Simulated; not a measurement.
This input was run:

```yaml
crystal:
  lattice:
    - [2.577, 1.4878316437, 4.5943333333]
    - [-2.577, 1.4878316437, 4.5943333333]
    - [0.0, -2.9756632874, 4.5943333333]
  atoms:
    - { symbol: Ta, position: [0.4991, 0.4991, 0.4991] }
    - { symbol: Ta, position: [0.9991, 0.9991, 0.9991] }
    - { symbol: O, position: [0.1363, 0.77357, 0.38073] }
    - { symbol: O, position: [0.77357, 0.38073, 0.1363] }
    - { symbol: O, position: [0.38073, 0.1363, 0.77357] }
    - { symbol: O, position: [0.88073, 0.27357, 0.6363] }
    - { symbol: O, position: [0.6363, 0.88073, 0.27357] }
    - { symbol: O, position: [0.27357, 0.6363, 0.88073] }
    - { symbol: Li, position: [0.2192, 0.2192, 0.2192] }
    - { symbol: Li, position: [0.7192, 0.7192, 0.7192] }
hamiltonian:
  xc: pbe
  pseudopotentials: { kind: paw }
  hubbard: { sites: [{ species: Ta, l: d, u_eff: 5.0 }] }
kpoints:
  mp_grid: { grid: [5, 5, 5] }
scf:
  occupations: { method: fermi_dirac, width: 0.05 }
  n_extra_bands: 25
output:
  forces: true
  stress: true
  eigenvalues: true
  dos: { projected: false, de: 0.05, nscf_kmesh: { grid: [8, 8, 8] } }
```

System: LiTaO₃, space group R3c, 10 atoms in the primitive cell.

Level of theory: PBE, Ta d U = 5 eV, built-in PAW, no spin polarisation, no spin-orbit coupling, 5×5×5 k mesh in the self-consistent step, 420 eV cutoff, Fermi-Dirac smearing of 0.05 eV.

Predict the main features of the density of states.

There is a gap; over the k points computed it is 4.54 eV. Within the window shown, the tallest peak of the filled states lies 0.4 eV under the valence-band top, at about 15 states per eV and cell.

The density of states comes from the program's own step for it, whose mesh and broadening can differ from those of the self-consistent step. Odd divisions of the mesh miss points on the zone boundary, where band edges often lie, so the gap on the mesh can be too wide. Spin-orbit coupling is left out, which matters for Ta. The cell is at 8 GPa in this functional.

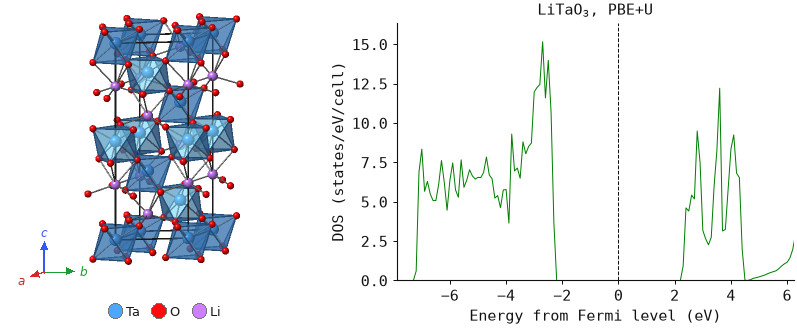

Density of states, beside the structure. Energies are counted from the Fermi level.

The run behind this (10 atoms in its input) took 9.4 s on 4 threads of Arm Neoverse V2. Launch command: `dft run input.yaml --threads 4 --pin off --max-ram 11264MiB --backend cpu --events-out ev --progress --plain --runs-dir out`. The host was shared, so the time is rough. The program was a development build.
